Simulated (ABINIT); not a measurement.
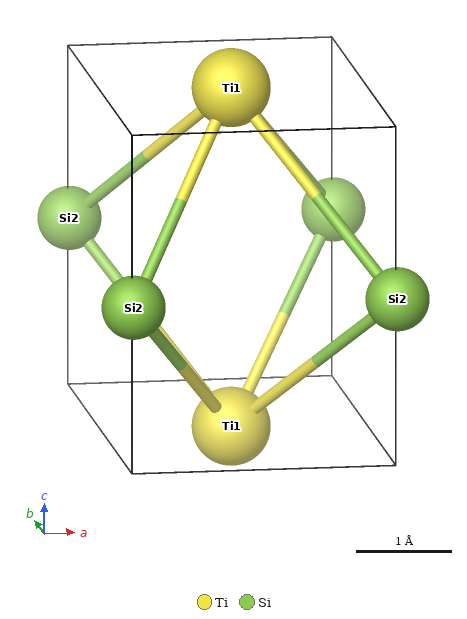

The structure as given in the input (ball-and-stick view of the cell of the calculation, seen at an oblique angle; atoms are numbered from 1 in the order of the input). An atom can appear more than once, as a periodic image.

**Run report: TiSi, single-point calculation**

System: TiSi (2 atoms in the cell).
Method: Kohn-Sham DFT of a periodic cell, PBE, JTH PAW PBE v2.0, no spin polarisation (ABINIT 10.8.3).

The structure derives from a Materials Project entry.

### The program's output
```
.Version 10.8.3 of ABINIT
 Symmetries : space group P1 (#  1); Bravais aP (primitive triclinic)
================================================================================
 Values of the parameters that define the memory need of the present run
     intxc =       0    ionmov =       0      iscf =      17    lmnmax =      18
     lnmax =       6     mgfft =      27  mpssoang =       3    mqgrid =    3001
     natom =       2  nloc_mem =       2    nspden =       1   nspinor =       1
    nsppol =       1      nsym =       1    n1xccc =       1    ntypat =       2
    occopt =       3   xclevel =       2
       mpw =         559          nfft =       10800          nkpt =         352
 PAW method is used; the additional fine FFT grid is defined by:
   mgfftf=        36    nfftf =     26244
================================================================================
================================================================================

--------------------------------------------------------------------------------
------------- Echo of variables that govern the present computation ------------
--------------------------------------------------------------------------------
 -outvars: echo values of preprocessed input variables --------
            acell      5.2719071033E+00  5.2719071033E+00  7.1883934562E+00 Bohr
              amu      4.78800000E+01  2.80855000E+01
          chkprim           0
      chksymtnons           0
             ecut      1.50000000E+01 Hartree
                       outvar_i_n : Printing only first  50 k-points.
              ixc          11
                       outvar_i_n : Printing only first  50 k-points.
         kptrlatt       10    0    0      0   10    0      0    0    7
          kptrlen      5.03187542E+01
            natom           2
            nband          12
            ngfft          20      20      27
          ngfftdg          27      27      36
             nkpt         352
            nstep         100
             nsym           1
           ntypat           2
                       prtocc : prtvol=0, do not print more k-points.
           occopt           3
        pawecutdg      3.00000000E+01 Hartree
         pawxcdev           0
        prtebands           0
           prteig           0
           prtpot           1
         prtvclmb           1
           prtvha           1
            prtwf           0
            rprim      6.5101280170E-01 -7.5906675070E-01  0.0000000000E+00
                       6.5101280170E-01  7.5906675070E-01  0.0000000000E+00
                       0.0000000000E+00  0.0000000000E+00  1.0000000000E+00
          spgroup           1
           tolsym      1.00000000E-06
           tolvrs      1.00000000E-09
           tsmear      1.83746611E-03 Hartree
            typat      1  2
           useylm           1
                       outvars : Printing only first  50 k-points.
           xangst      1.8313449025E+00  1.9543551900E-02 -2.4759806400E-02
                       2.0528259900E-02 -6.3507544000E-03  1.8619534183E+00
            xcart      3.4607403078E+00  3.6931960618E-02 -4.6789253026E-02
                       3.8792789052E-02 -1.2001186509E-02  3.5185820198E+00
             xred      4.9956100034E-01  5.0879000034E-01 -6.5090000028E-03
                       7.1510000011E-03  4.1519999877E-03  4.8948100034E-01
            znucl       22.00000   14.00000

================================================================================

 chkinp: Checking input parameters for consistency.

================================================================================
== DATASET  1 ==================================================================

--- !DatasetInfo
iteration_state: {dtset: 1, }
dimensions: {natom: 2, nkpt: 352, mband: 12, nsppol: 1, nspinor: 1, nspden: 1, mpw: 559, }
cutoff_energies: {ecut:  15.0, pawecutdg:  30.0, }
electrons: {nelect:   1.60000000E+01, charge:   0.00000000E+00, occopt:   3.00000000E+00, tsmear:   1.83746611E-03, }
meta: {optdriver: 0, ionmov: 0, optcell: 0, iscf: 17, paral_kgb: 0, }
...

 Exchange-correlation functional for the present dataset will be:
  GGA: Perdew-Burke-Ernzerhof functional - ixc=11
  J.P.Perdew, K.Burke, M.Ernzerhof, PRL 77, 3865 (1996)

 Real(R)+Recip(G) space primitive vectors, cartesian coordinates (Bohr,Bohr^-1):
 R(1)=  3.4320790 -4.0017294  0.0000000  G(1)=  0.1456843 -0.1249460  0.0000000
 R(2)=  3.4320790  4.0017294  0.0000000  G(2)=  0.1456843  0.1249460  0.0000000
 R(3)=  0.0000000  0.0000000  7.1883935  G(3)=  0.0000000  0.0000000  0.1391131
 Unit cell volume ucvol=  1.9745441E+02 bohr^3
 Angles (23,13,12)=  9.00000000E+01  9.00000000E+01  9.87639873E+01 degrees

 Coarse grid specifications (used for wave-functions):

 getcut: wavevector=  0.0000  0.0000  0.0000  ngfft=  20  20  27
         ecut(hartree)=     15.000   => boxcut(ratio)=   2.07458

 Fine grid specifications (used for densities):

 getcut: wavevector=  0.0000  0.0000  0.0000  ngfft=  27  27  36
         ecut(hartree)=     30.000   => boxcut(ratio)=   2.00023

--- Pseudopotential description ------------------------------------------------
- pspini: atom type   1  psp file is ./Ti.GGA_PBE-JTH.xml
 Pseudopotential format is: paw10
 basis_size (lnmax)=  6 (lmn_size= 18), orbitals=   0   0   1   1   2   2
 Spheres core radius: rc_sph= 2.30802695
 Shapefunction is BESSEL type: shapef(r,l)=aa(1,l)*jl(q(1,l)*r)+aa(2,l)*jl(q(2,l)*r)
 Radius for shape functions =  2.01037111
 Compensation charge density is not taken into account in XC energy/potential

- pspini: atom type   2  psp file is ./Si.GGA_PBE-JTH.xml
 Pseudopotential format is: paw10
 basis_size (lnmax)=  4 (lmn_size=  8), orbitals=   0   0   1   1
 Spheres core radius: rc_sph= 1.90944987
 Shapefunction is BESSEL type: shapef(r,l)=aa(1,l)*jl(q(1,l)*r)+aa(2,l)*jl(q(2,l)*r)
 Radius for shape functions =  1.60149249
 Compensation charge density is not taken into account in XC energy/potential

   4.83644973E+02                                ecore*ucvol(ha*bohr**3)
--------------------------------------------------------------------------------

================================================================================

--- !BeginCycle
iteration_state: {dtset: 1, }
solver: {iscf: 17, nstep: 100, nline: 4, wfoptalg: 10, }
tolerances: {tolvrs: 1.00E-09, }
...

     iter   Etot(hartree)      deltaE(h)  residm     nres2
 ETOT  1  -62.028078018734    -6.203E+01 5.894E+00 5.342E+00
 ETOT  2  -62.680796182083    -6.527E-01 3.557E-01 1.247E+00
 ETOT  3  -62.675413166859     5.383E-03 1.353E-01 2.608E-01
 ETOT  4  -62.675018721973     3.944E-04 2.733E-02 4.687E-02
 ETOT  5  -62.675178921674    -1.602E-04 1.434E-02 2.464E-03
 ETOT  6  -62.675386437080    -2.075E-04 6.791E-03 2.380E-04
 ETOT  7  -62.675473212080    -8.677E-05 2.272E-03 9.531E-05
 ETOT  8  -62.675511771712    -3.856E-05 4.186E-03 1.256E-05
 ETOT  9  -62.675532051129    -2.028E-05 1.208E-03 9.450E-06
 ETOT 10  -62.675543288177    -1.124E-05 8.429E-04 3.661E-06
 ETOT 11  -62.675549885065    -6.597E-06 5.963E-04 1.740E-06
 ETOT 12  -62.675553871698    -3.987E-06 2.847E-04 5.623E-07
 ETOT 13  -62.675556337096    -2.465E-06 7.268E-04 8.904E-07
 ETOT 14  -62.675557898645    -1.562E-06 2.395E-04 2.286E-07
 ETOT 15  -62.675558917042    -1.018E-06 6.620E-04 1.306E-07
 ETOT 16  -62.675559588954    -6.719E-07 2.348E-04 1.013E-07
 ETOT 17  -62.675560036859    -4.479E-07 3.629E-04 4.270E-08
 ETOT 18  -62.675560339782    -3.029E-07 2.197E-04 5.707E-08
 ETOT 19  -62.675560547426    -2.076E-07 1.508E-04 1.805E-08
 ETOT 20  -62.675560691362    -1.439E-07 1.666E-04 2.607E-08
 ETOT 21  -62.675560792105    -1.007E-07 1.403E-04 1.032E-08
 ETOT 22  -62.675560863415    -7.131E-08 8.401E-05 6.862E-08
 ETOT 23  -62.675560913728    -5.031E-08 1.275E-04 8.666E-08
 ETOT 24  -62.675560949868    -3.614E-08 3.563E-05 1.308E-07
 ETOT 25  -62.675560975260    -2.539E-08 1.134E-04 6.808E-08
 ETOT 26  -62.675560993682    -1.842E-08 1.614E-05 3.655E-08
 ETOT 27  -62.675561007053    -1.337E-08 9.893E-05 2.009E-08
 ETOT 28  -62.675561016776    -9.723E-09 1.405E-05 8.818E-09
 ETOT 29  -62.675561023918    -7.142E-09 8.486E-05 3.495E-09
 ETOT 30  -62.675561029141    -5.224E-09 1.207E-05 2.593E-09
 ETOT 31  -62.675561032988    -3.847E-09 7.175E-05 6.770E-10

 At SCF step   31       nres2   =  6.77E-10 < tolvrs=  1.00E-09 =>converged.

 Cartesian components of stress tensor (hartree/bohr^3)
  sigma(1 1)=  2.74566111E-06  sigma(3 2)= -9.94764786E-07
  sigma(2 2)= -7.67326586E-06  sigma(3 1)=  4.33578016E-07
  sigma(3 3)= -2.71995797E-05  sigma(2 1)= -1.23394165E-07

--- !ResultsGS
iteration_state: {dtset: 1, }
comment   : Summary of ground state results
lattice_vectors:
- [  3.4320790,  -4.0017294,   0.0000000, ]
- [  3.4320790,   4.0017294,   0.0000000, ]
- [  0.0000000,   0.0000000,   7.1883935, ]
lattice_lengths: [   5.27191,    5.27191,    7.18839, ]
lattice_angles: [ 90.000,  90.000,  98.764, ] # degrees, (23, 13, 12)
lattice_volume:   1.9745441E+02
convergence: {deltae: -3.847E-09, res2:  6.770E-10, residm:  7.175E-05, diffor: null, }
etotal    :  -6.26755610E+01
entropy   :   0.00000000E+00
fermie    :   3.42847382E-01
cartesian_stress_tensor: # hartree/bohr^3
- [  2.74566111E-06,  -1.23394165E-07,   4.33578016E-07, ]
- [ -1.23394165E-07,  -7.67326586E-06,  -9.94764786E-07, ]
- [  4.33578016E-07,  -9.94764786E-07,  -2.71995797E-05, ]
pressure_GPa:   3.1507E-01
xred      :
- [  4.9956E-01,   5.0879E-01,  -6.5090E-03, Ti]
- [  7.1510E-03,   4.1520E-03,   4.8948E-01, Si]
cartesian_forces: # hartree/bohr
- [  6.59405778E-04,  -5.25156160E-04,  -2.49124154E-03, ]
- [ -6.59405778E-04,   5.25156160E-04,   2.49124154E-03, ]
force_length_stats: {min:   2.62999799E-03, max:   2.62999799E-03, mean:   2.62999799E-03, }
...

 Integrated electronic density in atomic spheres:
 ------------------------------------------------
 Atom  Sphere_radius  Integrated_density
    1        2.30803         10.29068280
    2        1.90945          1.51329648

================================================================================

 ----iterations are completed or convergence reached----

 Mean square residual over all n,k,spin=   25.806E-09; max=  71.753E-06
 reduced coordinates (array xred) for    2 atoms
       0.499561000336      0.508790000345     -0.006509000003
       0.007151000001      0.004151999988      0.489481000341
 rms dE/dt=  1.0643E-02; max dE/dt=  1.7868E-02; dE/dt below (all hartree)
    1      -0.004242731461     -0.000038343464      0.017868225516
    2       0.004486599690      0.000284856313     -0.017947823322

 cartesian coordinates (angstrom) at end:
    1      1.83134490250000     0.01954355190000    -0.02475980640000
    2      0.02052825990000    -0.00635075440000     1.86195341830000

 cartesian forces (hartree/bohr) at end:
    1      0.00065940577797    -0.00052515616023    -0.00249124154484
    2     -0.00065940577797     0.00052515616023     0.00249124154484
 frms,max,avg= 1.5184300E-03 2.4912415E-03  -3.572E-05 -1.652E-07  5.537E-06 h/b

 cartesian forces (eV/Angstrom) at end:
    1      0.03390800843208    -0.02700461552505    -0.12810479090538
    2     -0.03390800843208     0.02700461552505     0.12810479090538
 frms,max,avg= 7.8080812E-02 1.2810479E-01  -1.837E-03 -8.496E-06  2.847E-04 e/A
 length scales=  5.271907103300  5.271907103300  7.188393456200 bohr
              =  2.789773095171  2.789773095171  3.803933997445 angstroms
 Fermi (or HOMO) energy (hartree) =   0.34285   Average Vxc (hartree)=  -0.42250
 Eigenvalues (hartree) for nkpt= 352  k points:
 kpt#   1, nband= 12, wtk=  0.00143, kpt=  0.0000  0.0000  0.0000 (reduced coord)
  -1.73940   -0.87265   -0.85748   -0.85348   -0.08716    0.25571    0.28246    0.30230
   0.40515    0.42986    0.45092    0.53361
      occupation numbers for kpt#   1
   2.00000    2.00000    2.00000    2.00000    2.00000    2.00000    2.00000    2.00000
   0.00000    0.00000    0.00000    0.00000
 prteigrs : prtvol=0 or 1, do not print more k-points.

--- !EnergyTerms
iteration_state     : {dtset: 1, }
comment             : Components of total free energy in Hartree
kinetic             :  9.39277234089276E+00
hartree             :  1.43757348554830E+01
xc                  : -5.69300316544768E+00
Ewald energy        : -4.50363752760347E+01
psp_core            :  2.44940075512148E+00
local_psp           : -3.97821459302889E+01
PAW spherical_terms :  1.61837419120036E+00
internal            : -6.26752422290736E+01
'-kT*entropy'       : -3.23017925950057E-04
total_energy        : -6.26755652469996E+01
total_energy_eV     : -1.70548901412129E+03
...

--- !EnergyTermsDC
iteration_state     : {dtset: 1, }
comment             : '"Double-counting" decomposition of free energy'
band_energy         : -7.08470823743100E+00
Ewald energy        : -4.50363752760347E+01
psp_core            :  2.44940075512148E+00
xc_dc               : -1.46622197858403E+01
PAW spherical_terms :  1.65866452912218E+00
internal            : -6.26752380150623E+01
'-kT*entropy'       : -3.23017925950057E-04
total_energy_dc     : -6.26755610329883E+01
total_energy_dc_eV  : -1.70548889945220E+03
...

--- !EnergyTermsWithPAWCore
iteration_state     : {dtset: 1, }
comment             : 'Components of total free energy, including PAW core contributions'
Total energy        : -1.14388476480490E+03
Total energy DC     : -1.14388476059089E+03
Total energy (eV)   : -3.11266901559992E+04
Total energy DC (eV): -3.11266900413302E+04
...

 Cartesian components of stress tensor (hartree/bohr^3)
  sigma(1 1)=  2.74566111E-06  sigma(3 2)= -9.94764786E-07
  sigma(2 2)= -7.67326586E-06  sigma(3 1)=  4.33578016E-07
  sigma(3 3)= -2.71995797E-05  sigma(2 1)= -1.23394165E-07

-Cartesian components of stress tensor (GPa)         [Pressure=  3.1507E-01 GPa]
- sigma(1 1)=  8.07801389E-02  sigma(3 2)= -2.92669904E-02
- sigma(2 2)= -2.25755276E-01  sigma(3 1)=  1.27563056E-02
- sigma(3 3)= -8.00239264E-01  sigma(2 1)= -3.63038168E-03

== END DATASET(S) ==============================================================
================================================================================

 -outvars: echo values of variables after computation  --------
            acell      5.2719071033E+00  5.2719071033E+00  7.1883934562E+00 Bohr
           etotal     -6.2675561033E+01
            fcart      6.5940577797E-04 -5.2515616023E-04 -2.4912415448E-03
                      -6.5940577797E-04  5.2515616023E-04  2.4912415448E-03
            rprim      6.5101280170E-01 -7.5906675070E-01  0.0000000000E+00
                       6.5101280170E-01  7.5906675070E-01  0.0000000000E+00
                       0.0000000000E+00  0.0000000000E+00  1.0000000000E+00
           strten      2.7456611131E-06 -7.6732658574E-06 -2.7199579742E-05
                      -9.9476478596E-07  4.3357801557E-07 -1.2339416527E-07
           xangst      1.8313449025E+00  1.9543551900E-02 -2.4759806400E-02
                       2.0528259900E-02 -6.3507544000E-03  1.8619534183E+00
             xred      4.9956100034E-01  5.0879000034E-01 -6.5090000028E-03
                       7.1510000011E-03  4.1519999877E-03  4.8948100034E-01
 Calculation completed.
```

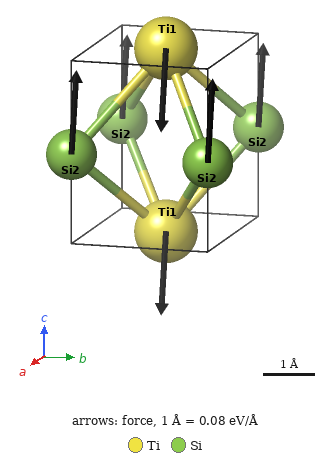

Forces on the atoms as black arrows (ball-and-stick view of the cell of the calculation, seen slightly off an axis; atoms are numbered from 1 in the order of the input). The largest act on Ti1 (0.14 eV/Å); Si2 (0.14 eV/Å). The geometry is not a stationary point of this energy.

This output came from the following input.

### Input
```
pp_dirpath "./"
pseudos "Ti.GGA_PBE-JTH.xml, Si.GGA_PBE-JTH.xml"

acell 5.2719071033 5.2719071033 7.1883934562
rprim
     0.6510128017    -0.7590667507     0.0000000000
     0.6510128017     0.7590667507     0.0000000000
     0.0000000000     0.0000000000     1.0000000000
ntypat 2
znucl 22 14
natom 2
typat 1 2
xcart
     1.8313449025     0.0195435519    -0.0247598064
     0.0205282599    -0.0063507544     1.8619534183 Angstrom
chkprim 0
chksymtnons 0
tolsym 1.0e-6

ecut 408.170794 eV
pawecutdg 30.0
pawxcdev 0

kptopt 1
ngkpt 10 10 7
nshiftk 1
shiftk 0.0 0.0 0.0

ixc 11

nband 12
occopt 3
tsmear 0.05 eV

nstep 100
tolvrs 1.0e-9

iomode 3
prtwf 0
prteig 0
prtebands 0
prtden 1
prtvha 1
prtvclmb 1
prtpot 1
```

Launched with:
```bash
abinit run.abi > log 2>&1
```

### Summary

- outcome: converged
- space group (tolerance 0.01 Å): P1 (1)
- electrons treated: 16
- free energy: −1705.4889 eV
- Fermi energy: 9.329 eV
- gap on the k-point mesh: none (metallic)
- pressure: 0.32 GPa
- largest force (length of the vector): 0.135 eV/Å
- hardware: 1 thread of Arm Neoverse V2, 24 GiB of memory available, shared host
- wall time: 2.1 min
- peak memory: 0.18 GiB
